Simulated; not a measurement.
# Calculations on TiPd

Part 1: Relaxation

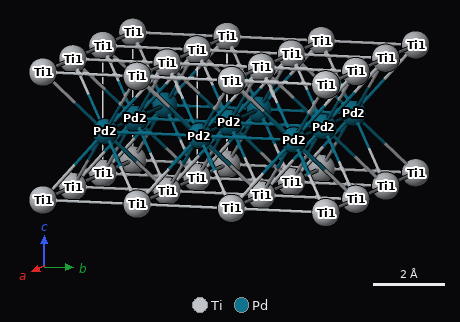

Starting structure of a crystal of TiPd (set up in P4/mmm). A ball-and-stick model of the cell of the calculation, repeated 3 × 3 × 1 with one cell outlined, seen slightly off an axis.

Case: uniaxial strain along c of -4.0 %; a, b and atoms relaxed.

All numbers below come from DFT PBEsol, scalar-relativistic, plane waves, PAW.

The input:
```yaml
crystal:
  lattice:
    - [2.8203217082, 0.0, 0.0]
    - [0.0, 2.8203217082, 0.0]
    - [0.0, 0.0, 3.6803422695]
  atoms:
    - { symbol: Ti, position: [0.0, 0.0, 0.0] }
    - { symbol: Pd, position: [0.5, 0.5, 0.5] }
basis:
  ecutwfc: 420
kpoints:
  mp_grid: { grid: [16, 16, 12] }
hamiltonian:
  xc: pbesol
scf:
  occupations: { method: gaussian, width: 0.1 }
output:
  forces: true
  stress: true
  eigenvalues: true
relax:
  adjacent_minimum: "off"
  f_tol: 0.008
  max_steps: 40
  cell: { stress_tol: 0.05, fix: [c, angles] }
```

Q: Predict the outcome.

A: No atom moves by more than 0.005 Å relative to the cell. The volume changes by +1.5 %, with a = b 2.820 → 2.842 Å (+0.8 %), c unchanged at 3.680 Å. Some distances before and after: Ti1–Ti1 2.820 → 2.842 Å, Pd2–Pd2 2.820 → 2.842 Å, Ti1–Pd2 2.714 → 2.725 Å. The space group stays P4/mmm (No. 123). After 2 accepted moves (3 points after the start) the energy has fallen by 1.9 meV per atom. All forces vanish by symmetry, so only the cell relaxes. The pressure goes from 4.72 to 1.96 GPa. At 1 point the geometry stayed and the basis and grid were re-selected for the new cell (energy shift of 0.1 meV per atom at most each time). The run took about 30 core-seconds on a shared host.

Part 2: Relaxation

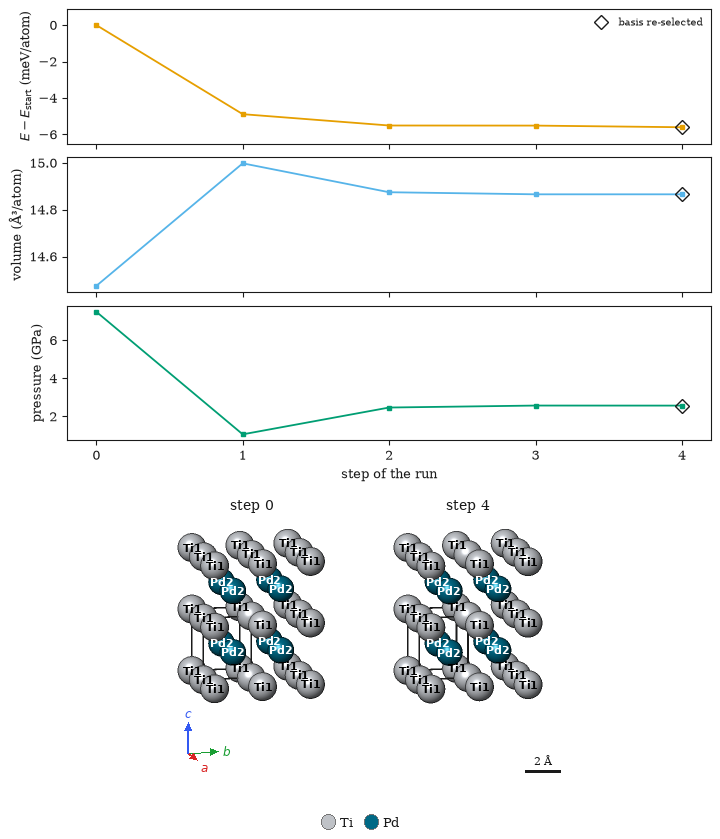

First and last geometry of a relaxation of crystalline TiPd (set up in P4/mmm), with the history of the run. A spheres-only model of the cell of the calculation, repeated 2 × 2 × 2 with one cell outlined, seen slightly off an axis.

Case: uniaxial strain along c of -6.0 %; a, b and atoms relaxed.

Method: DFT PBEsol, scalar-relativistic, plane waves, PAW. Settings: plane-wave cutoff 420 eV; k-point mesh 16 × 16 × 12; occupations gaussian; smearing width 0.1 eV; no spin polarisation; cell relaxed at fixed c, angles; force threshold 0.008 eV/Å; at most 40 steps.

**What do the curves and the structures tell?**

It converged. After 3 accepted moves (4 points after the start) the energy has fallen by 5.6 meV per atom. All forces vanish by symmetry, so only the cell relaxes. The pressure goes from 7.50 to 2.57 GPa. At 1 point the geometry stayed and the basis and grid were re-selected for the new cell (energy shift of 0.1 meV per atom at most each time). No atom moves by more than 0.005 Å relative to the cell. Cell: a = b 2.834 → 2.872 Å (+1.3 %), c unchanged at 3.604 Å. Volume +2.7 %. Some distances before and after: Ti1–Ti1 2.834 → 2.872 Å, Pd2–Pd2 2.834 → 2.872 Å, Ti1–Pd2 2.695 → 2.715 Å. The space group stays P4/mmm (No. 123).

Part 3: A change

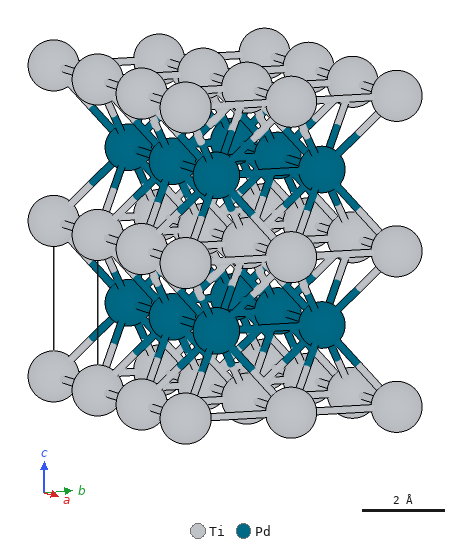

Reference structure: solid TiPd (set up in P4/mmm). The picture is a ball-and-stick view of the cell of the calculation, repeated 3 × 2 × 2 with one cell outlined, seen slightly off an axis.

All numbers below come from DFT PBEsol, scalar-relativistic, plane waves, PAW. (plane-wave cutoff 420 eV; k-point mesh 16 × 16 × 12; occupations gaussian; smearing width 0.1 eV; no spin polarisation)

Now this is done to it. Uniaxial strain along c, −6.0 %, is applied. The a and b axes and the atoms are relaxed.

Predict the response.

Answer. Energy change: +25.9 meV per atom. The pressure goes from 0.0 to 2.6 GPa. The principal stresses (compression positive) are 7.7 GPa along c and none across it. The volume changes by −0.5 %, with a = b 2.792 → 2.872 Å (+2.9 %), c 3.834 → 3.604 Å (−6.0 %). The atoms keep their places relative to the cell (all moves are under 0.005 Å). Some distances before and after: Ti–Ti 2.792 → 2.872 Å, Pd–Pd 2.792 → 2.872 Å, Pd–Ti 2.752 → 2.715 Å. The space group stays P4/mmm (No. 123).

The changed structure in the same view:

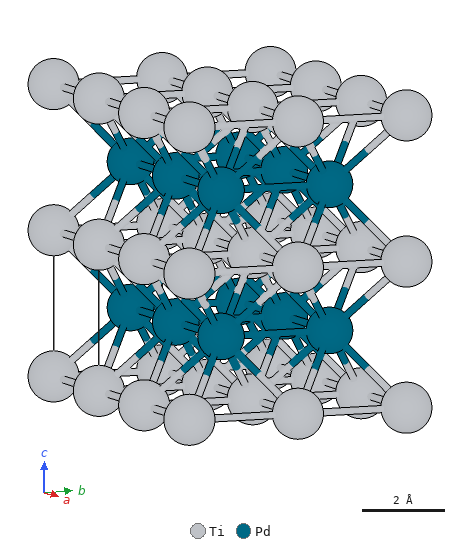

Part 4: Series

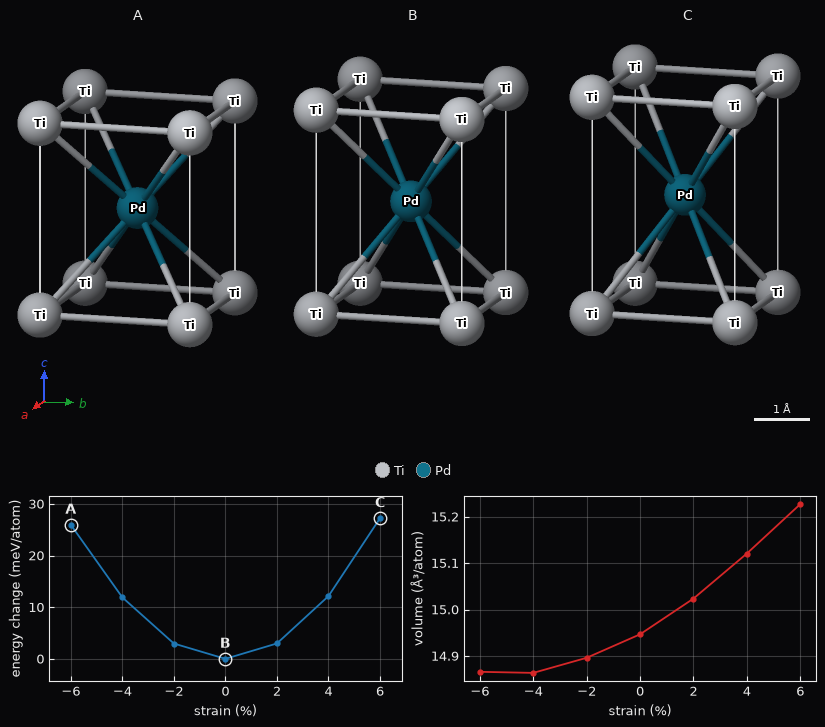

Members of a series of calculations on crystalline TiPd (set up in P4/mmm), marked on the first curve. Style: ball-and-stick. Shown: the cell of the calculation, slightly off an axis.

Level of theory: DFT PBEsol, scalar-relativistic, plane waves, PAW. Settings: plane-wave cutoff 420 eV; k-point mesh 16 × 16 × 12; occupations gaussian; smearing width 0.1 eV; no spin polarisation.

### Describe the series.

Uniaxial strain along c; a, b and atoms relaxed. A (strain −6.0 %): energy change 25.9 meV/atom, volume 14.87 Å³ per atom. B (strain 0.0 %): energy change 0.0 meV/atom, volume 14.95 Å³ per atom. C (strain 6.0 %): energy change 27.2 meV/atom, volume 15.23 Å³ per atom. The rest compares A with C. Cell: a = b 2.872 → 2.738 Å (−4.7 %), c 3.604 → 4.064 Å (+12.8 %). Volume +2.4 %. Near-neighbour distances before and after: Ti–Ti 2.872 → 2.738 Å, Pd–Pd 2.872 → 2.738 Å, Pd–Ti 2.715 → 2.806 Å.
